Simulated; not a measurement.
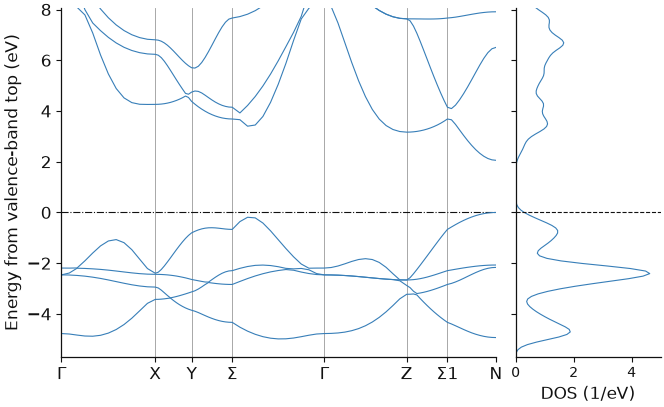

Describe the figure.

Band structure and density of states of TlF, space group I4/mmm, 2 atoms in the primitive cell, volume scaled by a factor 1.04 (a = 3.854 Å, c = 6.201 Å (tetragonal axes)). PBEsol with D3(BJ) dispersion, all-electron LAPW, no spin polarisation, no spin-orbit coupling, 10×10×10 k mesh, Fermi-Dirac smearing of 0.1 eV. Energies are counted from the top of the valence band. The path runs straight from each named point to the next. The DOS curve is built from the levels of the k mesh with Gaussians 0.55 eV wide, which also blur the band edges; ripples of that width can come from the mesh.

The material is gapped. The gap along this path is 2.06 eV and direct: both edges lie at N. The top valence level at N is a single band, not degenerate (spin aside). The direct gaps are 5.83 eV at Z, 5.19 eV at Y and 6.66 eV at X. Within the window shown, the tallest peak of the filled states lies 2.4 eV under the valence-band top, at about 4.6 states per eV and cell.

Spin-orbit coupling is left out, which matters for Tl. In reduced coordinates of the cell that was run, X is (0, 0, 0.5), Y is (−0.193, 0.193, 0.5), Σ is (−0.347, 0.347, 0.347), Z is (0.5, 0.5, −0.5), Σ1 is (0.347, 0.653, −0.347) and N is (0, 0.5, 0).

Run time: the PBEsol+D3(BJ) band structure behind this (2 atoms in its input) needed 33 s of wall time on one thread of Intel Xeon at 2.7 GHz. The command was `dft run input.yaml --threads 1 --pin off --max-ram 3072MiB --backend cpu --events-out ev --progress --plain --runs-dir out`. The host was shared, and the program was a development build.
